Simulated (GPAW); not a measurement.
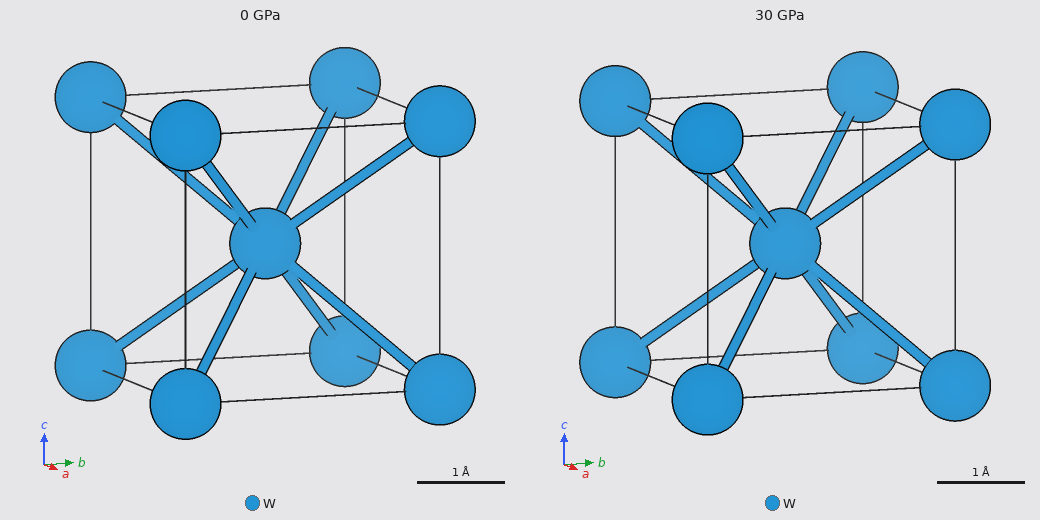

W, body-centred cubic (W type), space group Im-3m (No. 229), relaxed (cell and atoms) under a series of hydrostatic pressures; the conventional cell is drawn at the lowest and the highest, to one scale (sticks follow a distance rule). The start was a structure as deposited in the Crystallography Open Database.

Alike in all runs: GPAW 26.7.0; functional PBEsol; potentials PAW data sets generated in the run's folder for this functional; cutoff 600 eV; k mesh 12 × 12 × 12 on the run's cell of 1 atom; occupations fermi-dirac, width 0.05 eV; no spin polarisation; no spin-orbit coupling.

```tsv
pressure (GPa)	volume (Å³/atom)	a (Å)
0.0	15.682	3.154
2.0	15.586	3.147
4.9	15.447	3.138
9.8	15.231	3.123
20.0	?	?
29.9	14.463	3.070
```

### Fit a third-order Birch-Murnaghan equation to the rows given and use it to fill in the volume that is left out.

The fit gives V0 = 15.68 Å³/atom, B0 = 318 GPa and B0′ = 3.7, which puts the volume at 20.0 GPa at 14.82 Å³/atom. The run gave volume 14.820 Å³/atom; a 3.095 Å.

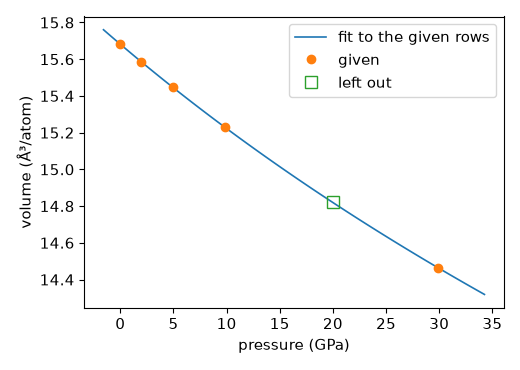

Volume against pressure, with the fit. The structure was kept in its own symmetry, so a change to another phase within this range wouldn't be seen.

Caveat: later steps reuse the first step's grids; spin-orbit coupling is left out, which matters for W, if less for volumes and forces than for levels.

Run times: 6 timed runs behind this (PBEsol cell relaxation) took 67 to 86 s of wall time each (median 67 s), on one thread of Intel Xeon at 2.5 GHz (Skylake/Cascade Lake). The hosts were shared with other jobs, which can slow a run.
